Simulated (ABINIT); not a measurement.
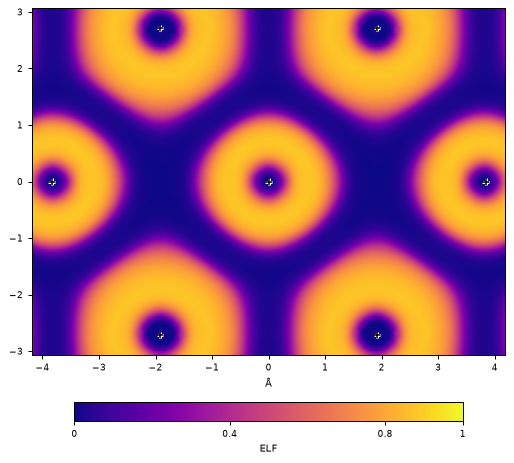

The electron localisation function on a plane through atoms (crosses mark nuclei in the plane).

These are results of Kohn-Sham DFT of a periodic cell, PBE0, SPMS NC PBE v1.0 in ABINIT 10.8.3, not measurements.

Candidates:
A. KCl, a = 3.84 Å, b = 3.84 Å, c = 3.84 Å, α = 90.00°, β = 90.00°, γ = 90.00°. Space group Pm-3m; a cell that goes back to a database of computed crystals (as listed there, or changed since), not necessarily the ambient phase.
B. GaN, a = 4.51 Å, b = 4.51 Å, c = 4.51 Å, α = 90.00°, β = 90.00°, γ = 90.00°. Space group F-43m; a cell that goes back to a database of computed crystals (as listed there, or changed since), not necessarily the ambient phase.

Which system is this?

Candidate A: KCl on the (101) plane of the conventional cell, which holds K and Cl. K–Cl (3.32 Å): the ELF is about 0.05 at the midpoint (a closed-shell, largely ionic contact).

Of two timed runs behind this (PBE0 single point; inputs of 2 atoms), the shorter took 12 min of wall time and the longer 22 min, on 4 to 8 MPI ranks of Arm Neoverse V2 or Intel Xeon Platinum 8259CL (Skylake/Cascade Lake). The hosts were shared with other jobs.
